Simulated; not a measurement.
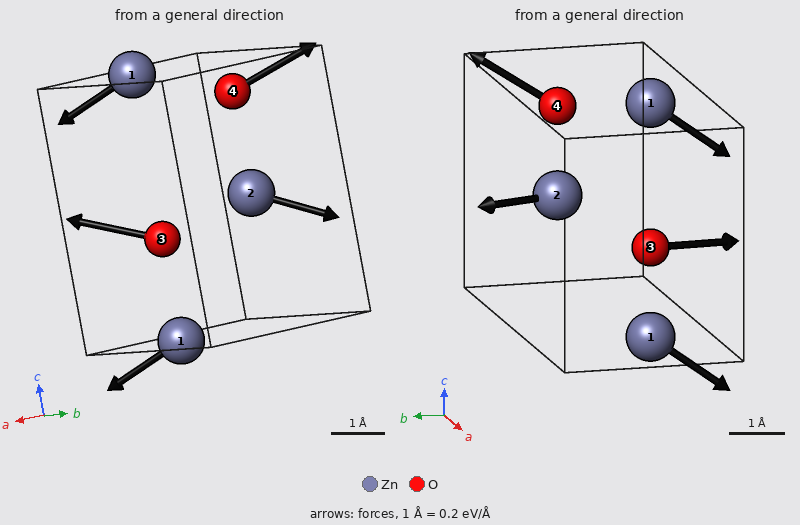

Spheres-only drawing of the structure, looking from two general directions. The cell (the run's own, in a reduced setting) is drawn as a box. The arrows are the computed forces on the atoms.

System: ZnO. Setup: unnamed code, DFT r2SCAN, scalar-relativistic, plane waves, PAW; 500 eV cutoff, k-points about 0.20 Å⁻¹ apart, Gaussian smearing of 0.05 eV, no spin polarisation.

Q: Has this structure been optimised to equilibrium?

A: No. The atoms still feel forces of up to about 0.32 eV/Å, far above a usual threshold of 0.01 to 0.03 eV/Å.

Q: Which atom is furthest from force balance?

A: O3 and O4, about 0.32 eV/Å.

Q: What is the mean force per element?

A: Mean magnitudes: about Zn 0.27 eV/Å, O 0.32 eV/Å.

The structure comes from a measured structure from the Crystallography Open Database. The cell was then strained or its atoms displaced on purpose. It went into a calculation with the program.

The r2SCAN single point behind this (4 atoms in its input) took 44 s (wall time) on one thread of Intel Xeon Platinum 8259CL (Skylake/Cascade Lake), with a peak memory of 0.66 GiB. The host was shared, so the time is rough. The program was a development build.
